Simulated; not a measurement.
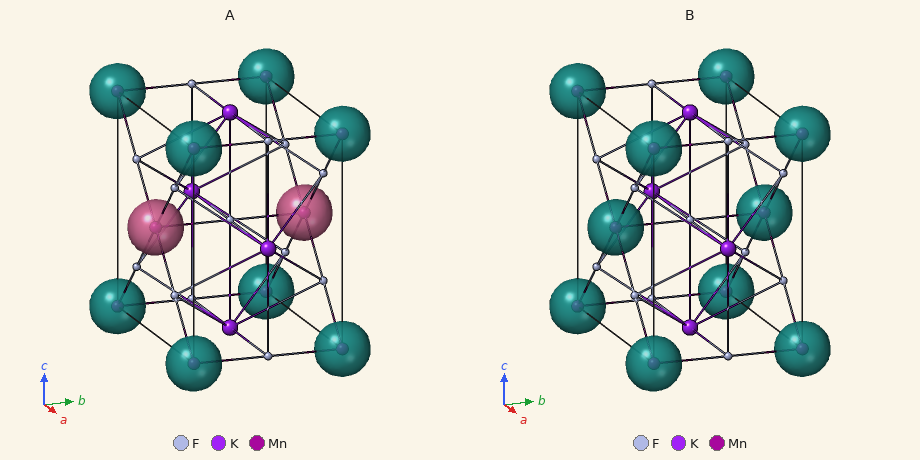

The picture shows: KMnF3. Spin density of two self-consistent states of the same cell, at +0.6 (teal) and −0.6 e/Å³ (pink).

Space group Pm-3m; computed pressure about 4 GPa in this cell; Hubbard U of 3.2 eV on Mn d only; spin-polarised.

The calculation used DFT, PBE+U, PAW, plane waves, scalar-relativistic.

In a PAW calculation such maps are meaningful between the atoms, not at the nuclei.

```yaml
crystal:
  lattice:
    - [-4.18690, 0.00000, -4.18690]
    - [0.00000, -4.18690, 0.00000]
    - [-4.18690, 0.00000, 4.18690]
  atoms:
    - { symbol: F, position: [0.75000, 0.00000, 0.75000] }
    - { symbol: F, position: [0.25000, 0.00000, 0.25000] }
    - { symbol: F, position: [0.00000, 0.50000, 0.00000] }
    - { symbol: F, position: [0.50000, 0.50000, 0.50000] }
    - { symbol: F, position: [0.75000, 0.00000, 0.25000] }
    - { symbol: F, position: [0.25000, 0.00000, 0.75000] }
    - { symbol: K, position: [0.00000, 0.50000, 0.50000] }
    - { symbol: K, position: [0.50000, 0.50000, 0.00000] }
    - { symbol: Mn, position: [0.00000, 0.00000, 0.00000] }
    - { symbol: Mn, position: [0.50000, 0.00000, 0.50000] }
```

### Which magnetic state is the more stable, and how do they differ?

State A: antiferromagnetic in this solution, which needn't be the ground state, with some nearest magnetic neighbours parallel and some opposed; Mn: +4.2 μB and −4.2 μB in one cell of 10 atoms, with smaller moments on F (±0.06 μB). State B: parallel moments (a ferromagnetic arrangement) in this solution; Mn: +4.2 μB (×2) in one cell of 10 atoms, with smaller moments on F (up to +0.06 μB). State A lies lower by 5 meV per atom.

Of two timed runs behind this (inputs of 10 atoms), the shorter took 3.5 s of wall time and the longer 7.1 s, on 4 threads of Arm Neoverse V1. Launch command: `dft run input.yaml --threads 4 --pin off --max-ram 9216MiB --backend cpu --events-out ev --progress --plain --runs-dir out`. The hosts were shared, and the program was a development build.
